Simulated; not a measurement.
## Electronic structure of Hf$_{5}$Si$_{6}$CO$_{24}$ (cell with a defect) in real space

Input

```
crystal:
  lattice:
    - [-6.6449050358, 0.0, 0.0]
    - [0.0, 6.6449050358, 0.0]
    - [3.3224525179, -3.3224525179, -9.0224221558]
  atoms:
    - { symbol: C, position: [0.0, 0.0, 0.0] }
    - { symbol: Hf, position: [0.3333333333, 0.3333333333, 0.6666666667] }
    - { symbol: Hf, position: [0.6666666667, 0.6666666667, 0.3333333333] }
    - { symbol: Hf, position: [0.25, 0.75, 0.5] }
    - { symbol: Hf, position: [0.5833333333, 0.0833333333, 0.1666666667] }
    - { symbol: Hf, position: [0.9166666667, 0.4166666667, 0.8333333333] }
    - { symbol: Si, position: [0.75, 0.25, 0.5] }
    - { symbol: Si, position: [0.0833333333, 0.5833333333, 0.1666666667] }
    - { symbol: Si, position: [0.4166666667, 0.9166666667, 0.8333333333] }
    - { symbol: Si, position: [0.8333333333, 0.8333333333, 0.6666666667] }
    - { symbol: Si, position: [0.1666666667, 0.1666666667, 0.3333333333] }
    - { symbol: Si, position: [0.5, 0.5, 1.0] }
    - { symbol: O, position: [0.8936870261, 0.7094779486, 0.7873740523] }
    - { symbol: O, position: [0.2270203595, 0.042811282, 0.4540407189] }
    - { symbol: O, position: [0.5603536928, 0.3761446153, 0.1207073856] }
    - { symbol: O, position: [0.6261446153, 0.3103536928, 0.6207073856] }
    - { symbol: O, position: [0.9594779486, 0.6436870261, 0.2873740523] }
    - { symbol: O, position: [0.292811282, 0.9770203595, 0.9540407189] }
    - { symbol: O, position: [0.9945627703, 0.3103536928, 0.6207073856] }
    - { symbol: O, position: [0.3278961036, 0.6436870261, 0.2873740523] }
    - { symbol: O, position: [0.661229437, 0.9770203595, 0.9540407189] }
    - { symbol: O, position: [0.2270203595, 0.411229437, 0.4540407189] }
    - { symbol: O, position: [0.5603536928, 0.7445627703, 0.1207073856] }
    - { symbol: O, position: [0.8936870261, 0.0778961036, 0.7873740523] }
    - { symbol: O, position: [0.957188718, 0.7729796405, 0.5459592811] }
    - { symbol: O, position: [0.2905220514, 0.1063129739, 0.2126259477] }
    - { symbol: O, position: [0.6238553847, 0.4396463072, 0.8792926144] }
    - { symbol: O, position: [0.6896463072, 0.3738553847, 0.3792926144] }
    - { symbol: O, position: [0.0229796405, 0.707188718, 0.0459592811] }
    - { symbol: O, position: [0.3563129739, 0.0405220514, 0.7126259477] }
    - { symbol: O, position: [0.6896463072, 0.0054372297, 0.3792926144] }
    - { symbol: O, position: [0.0229796405, 0.338770563, 0.0459592811] }
    - { symbol: O, position: [0.3563129739, 0.6721038964, 0.7126259477] }
    - { symbol: O, position: [0.9221038964, 0.1063129739, 0.2126259477] }
    - { symbol: O, position: [0.2554372297, 0.4396463072, 0.8792926144] }
    - { symbol: O, position: [0.588770563, 0.7729796405, 0.5459592811] }
  host:
    lattice:
      - [-3.3224525179, 3.3224525179, 3.0074740519]
      - [3.3224525179, -3.3224525179, 3.0074740519]
      - [3.3224525179, 3.3224525179, -3.0074740519]
    atoms:
      - { symbol: Hf, position: [0.0, 0.0, 0.0] }
      - { symbol: Hf, position: [0.75, 0.25, 0.5] }
      - { symbol: Si, position: [0.25, 0.75, 0.5] }
      - { symbol: Si, position: [0.5, 0.5, 0.0] }
      - { symbol: O, position: [0.1347298441, 0.3189389216, 0.8157909225] }
      - { symbol: O, position: [0.0689389216, 0.7531479991, 0.6842090775] }
      - { symbol: O, position: [0.0689389216, 0.3847298441, 0.3157909225] }
      - { symbol: O, position: [0.5031479991, 0.3189389216, 0.1842090775] }
      - { symbol: O, position: [0.6810610784, 0.4968520009, 0.8157909225] }
      - { symbol: O, position: [0.6152701559, 0.9310610784, 0.6842090775] }
      - { symbol: O, position: [0.2468520009, 0.9310610784, 0.3157909225] }
      - { symbol: O, position: [0.6810610784, 0.8652701559, 0.1842090775] }
basis:
  ecutwfc: 420
  xc_grid: 2
kpoints:
  mp_grid: { grid: [2, 2, 2], shift: [0.0, 0.0, 0.0] }
hamiltonian:
  xc: pbe
scf:
  occupations: { method: gaussian, width: 0.02 }
output:
  forces: true
  stress: false
  eigenvalues: true
  charged_corrections: { defect_position: [0.0, 0.0, 0.0] }
  write_density: true
  write_potential: true
  elf: true
  volumetric_format: npy
relax:
  adjacent_minimum: "off"
  f_tol: 0.03
  max_steps: 40
```

Run with:

```sh
dft run input.yaml --threads 8 --pin off --max-ram 16384MiB --backend cpu --events-out ev --progress --plain --runs-dir out
```

The fields are those of the relaxed geometry.

Method: DFT PBE, scalar-relativistic, plane waves, PAW.

In a PAW calculation such maps are meaningful between the atoms, not at the nuclei.

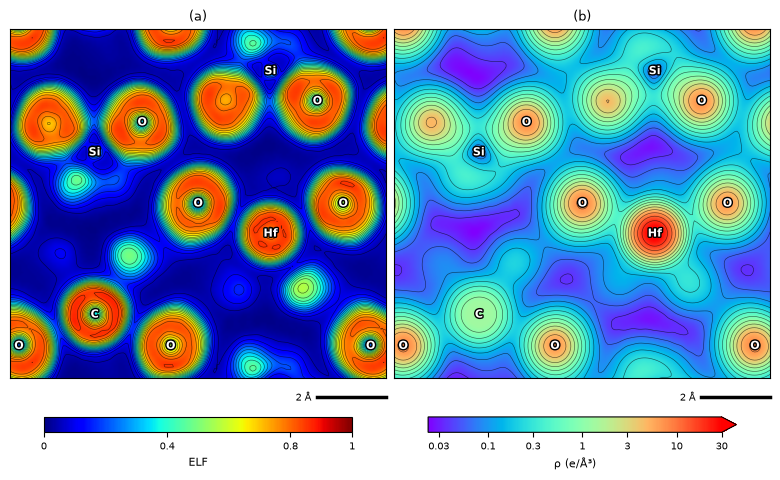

Figure 1. (a) electron localisation function; (b) valence pseudo-density on the (110) plane of the calculation cell.

Question: Interpret the plot.

Answer: The section cuts through C, Hf, Si and O sites. Atoms just off the plane (O, 0.4 Å away) can leave unmarked features too. Si–O (1.63 Å): ρ is about 1.2 e/Å³ halfway; the ELF peaks at about 0.85 between the atoms. Hf–O (2.27 Å): ρ at the midpoint is about 0.47 e/Å³; the ELF peaks at about 0.85 in the valence shell of O, 0.7 Å from its nucleus, and drops to about 0.15 between the two atoms; no shared electron pair shows on this line. Between the atoms the lowest density in this plane is 0.02 e/Å³. The features right at Hf lie inside the PAW spheres, where the map follows smoothed inner orbitals and isn't to be read closely.

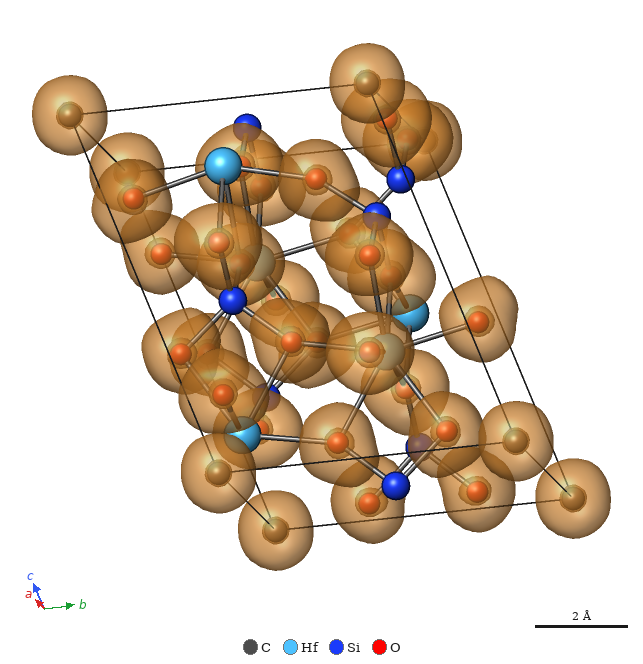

Figure 2. Isosurface of the ELF at 0.65 (orange), seen at an oblique angle. Core shells and regions of very low density are left out. Sticks mark near contacts.

Question: What do the ELF domains correspond to?

Answer: At this value the surface marks out 24 regions on O in which the atom's valence shell and bonds are merged and one region wrapped around C (its valence shell), counted in one cell of 36 atoms. Any copies at cell faces, edges or corners count once.


Si–O (1.62 Å): the ELF peaks at about 0.85 between the atoms. Hf–O (2.10 Å): the ELF peaks at about 0.85 in the valence shell of O, 0.6 Å from its nucleus, and drops to about 0.15 between the two atoms: no localised pair shows between them.

Question: Does the calculation make it a metal, or give it a gap?

Answer: It has no gap at the Fermi level in this calculation.

The PBE relaxation behind this (36 atoms in its input) took 26 s (wall time) on 8 threads of Arm Neoverse V2, with a peak memory of 1.6 GiB. The machine was shared with other jobs. The program was a development build.
